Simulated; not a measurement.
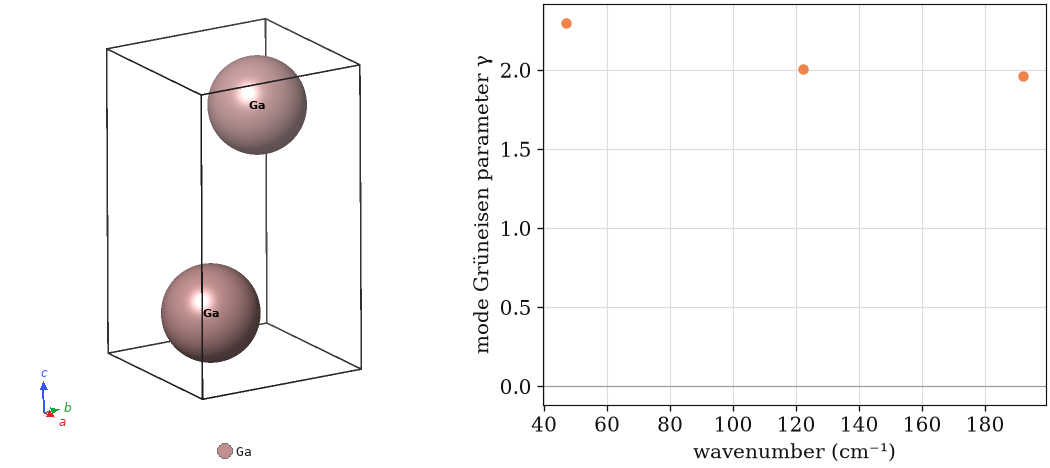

The plot gives the computed mode Grüneisen parameters against frequency for Ga, space group C2/c (No. 15). The cell is drawn beside the plot.

The given structure:
```xyz
2
Lattice="1.3726 -3.9743 -0.0160 1.3726 3.9743 -0.0160 -0.1552 0.0000 3.2955" Properties=species:S:1:pos:R:3 pbc="T T T"
Ga    1.3337   -2.9112    0.8079
Ga    1.2561    2.9112    2.4556
```

Calculation: mode Grüneisen parameters, minus d ln(frequency) over d ln(volume), from cells at 0.98 and 1.02 times the rest volume with shape and atoms relaxed, modes matched by rank; plane waves with PAW datasets, Γ-centred k mesh. Level: PBEsol, no spin polarisation.

wave cutoff 420 eV; k mesh 16×16×12; occupations Fermi–Dirac; smearing width 0.15 eV; phonon method linear response; q mesh 1×1×1.

> What range do the mode Grüneisen parameters cover, and does any mode soften under pressure?

They run from 1.96 to 2.30; none is negative, so every mode shown stiffens under compression.

Caveats: metal sensitive to the k mesh.

Timing: 6 timed runs behind this took 1.7 to 3.2 min of wall time each (median 2.8 min), on one thread of Arm Neoverse V2 or Intel Xeon 6975P-C (Granite Rapids). The hosts were shared, so the times are rough. The program was a development build.
